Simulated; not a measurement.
Fe3Ge

```
CELL_PARAMETERS angstrom
5.75117 0.00000 0.00000
0.00000 5.75117 0.00000
0.00000 0.00000 5.75117
ATOMIC_POSITIONS crystal
Ge 0.00000 0.00000 0.00000
Ge 0.50000 0.50000 0.00000
Ge 0.50000 0.00000 0.50000
Ge 0.00000 0.50000 0.50000
Fe 0.75000 0.25000 0.25000
Fe 0.25000 0.75000 0.25000
Fe 0.25000 0.25000 0.75000
Fe 0.75000 0.75000 0.75000
Fe 0.25000 0.25000 0.25000
Fe 0.75000 0.75000 0.25000
Fe 0.75000 0.25000 0.75000
Fe 0.25000 0.75000 0.75000
Fe 0.50000 0.00000 0.00000
Fe 0.00000 0.50000 0.00000
Fe 0.00000 0.00000 0.50000
Fe 0.50000 0.50000 0.50000
```

Space group Fm-3m; a cell that goes back to a database of computed crystals (as listed there, or changed since), not necessarily the ambient phase; computed pressure about −11 GPa in this cell; spin-polarised.

These are results of Kohn-Sham DFT of a periodic cell, PBEsol, built-in PAW, not measurements.

The density is the valence pseudo-density of a PAW calculation; it isn't the true density close to the nuclei.

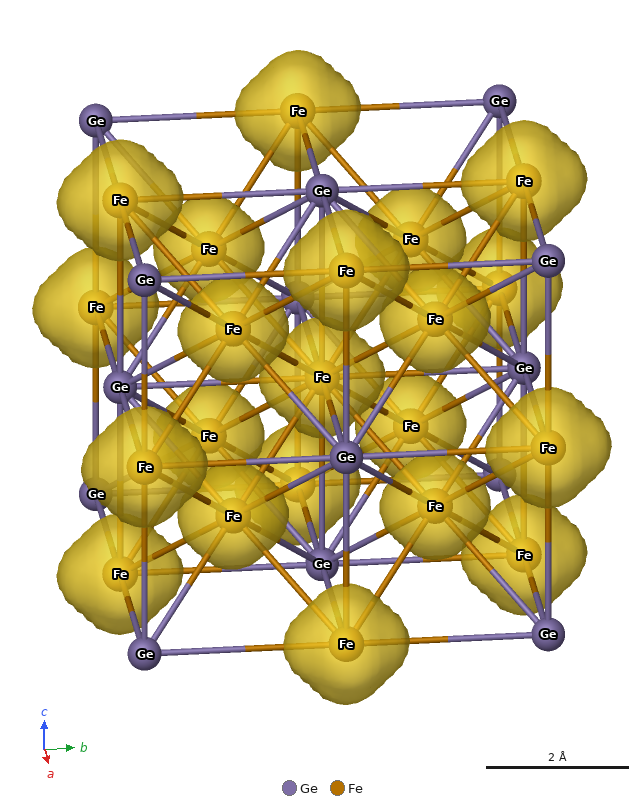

Figure 1. Isosurfaces of the spin density (up minus down) at +0.2 (yellow) and −0.2 e/Å³ (cyan), seen at an oblique angle. Sticks mark near contacts.

**Which atoms carry the moments, and with what signs?**

The largest spin moments sit on Fe: +2.6 μB (×4) and +1.6 μB (×8) in one cell of 16 atoms, with smaller moments on Ge (up to −0.05 μB): parallel moments (a ferromagnetic arrangement) in this solution. The cell of the calculation (4 atoms) carries 5.7 μB of net spin moment. Only one sign reaches the isovalue.

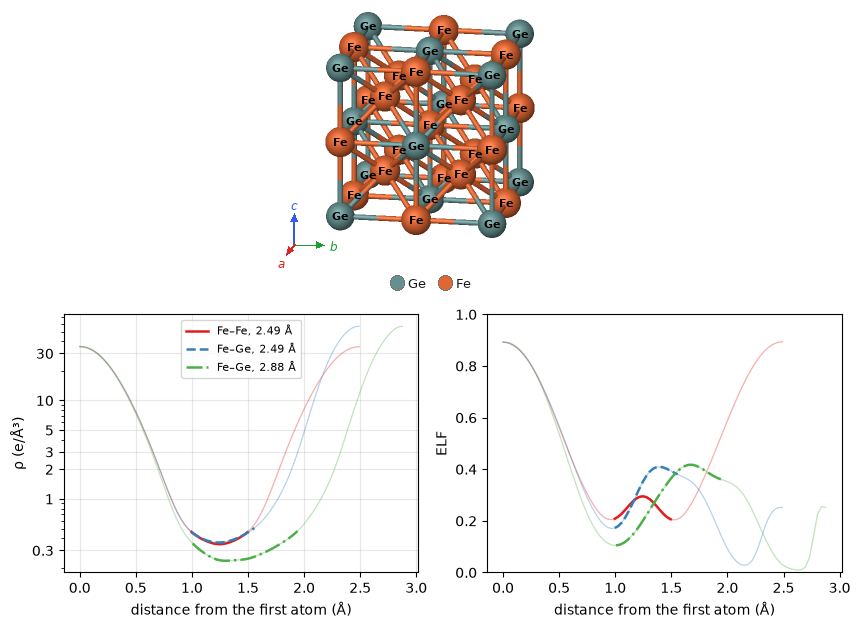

Figure 2. Valence electron density and ELF along straight lines between neighbouring atoms. Thin, pale parts lie inside the atomic spheres. The structure is drawn too.

**Compare the contacts.**

Fe–Fe (2.49 Å): ρ at the midpoint is about 0.35 e/Å³; the ELF is about 0.30 at the midpoint (no localised pair shows between them).
Fe–Ge (2.49 Å): ρ is about 0.36 e/Å³ halfway; the ELF is about 0.35 at the midpoint.
Fe–Ge (2.88 Å): ρ at the midpoint is about 0.24 e/Å³; the ELF is about 0.35 at the midpoint.

**Does the calculation make it a metal, or give it a gap?**

It is metallic or semimetallic at this level of theory: no gap opens.

Time and hardware: the PBEsol single point behind this (4 atoms in its input) needed 8.6 s of wall time on 2 threads of Arm Neoverse V1, with a peak memory of 0.45 GiB. The command was `dft run input.yaml --threads 2 --pin off --max-ram 5632MiB --backend cpu --events-out ev --progress --plain --runs-dir out`. The host was shared, so the time is rough. The program was a development build.
